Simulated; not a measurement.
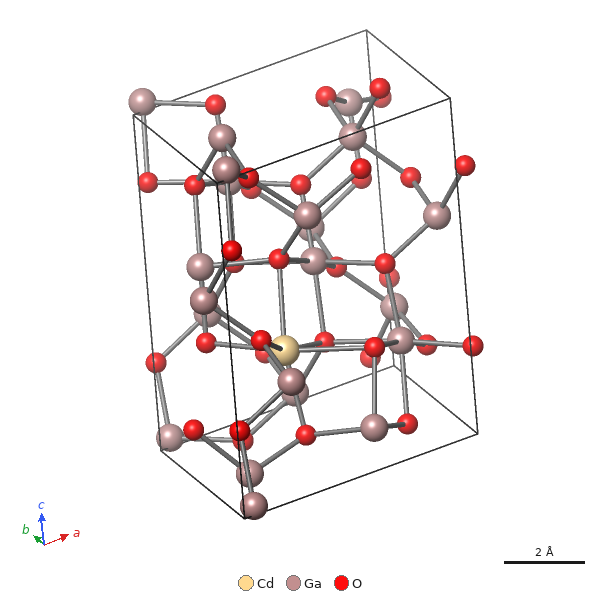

View slightly off an axis, drawn as a ball-and-stick model. Thin lines show the supercell, with boundary atoms drawn in all their periodic places. The host is Ga2O3, in a cell of 40 sites, and the cell carries a charge of -1.

### Spot the defect.

Cadmium on a gallium site (a substitutional impurity). It is bonded to six O in a distorted octahedral arrangement at about 2.2 to 2.3 Å.

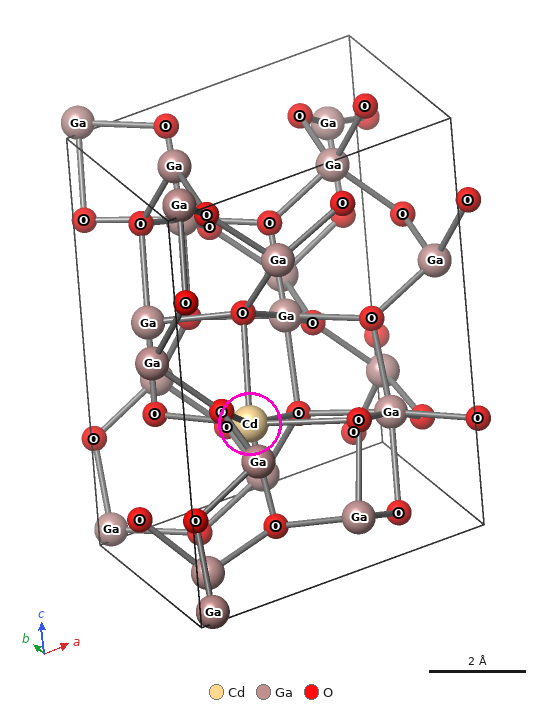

The same cell with a ring at the defect's site.

The atoms were relaxed in the host's cell with DFT PBE, scalar-relativistic, plane waves, PAW.

Run time: the PBE relaxation behind this (40 atoms in its input) took 51 s of wall time on 8 threads of Arm Neoverse V2, with a peak memory of 2.1 GiB. The machine was shared with other jobs. The program was a development build.
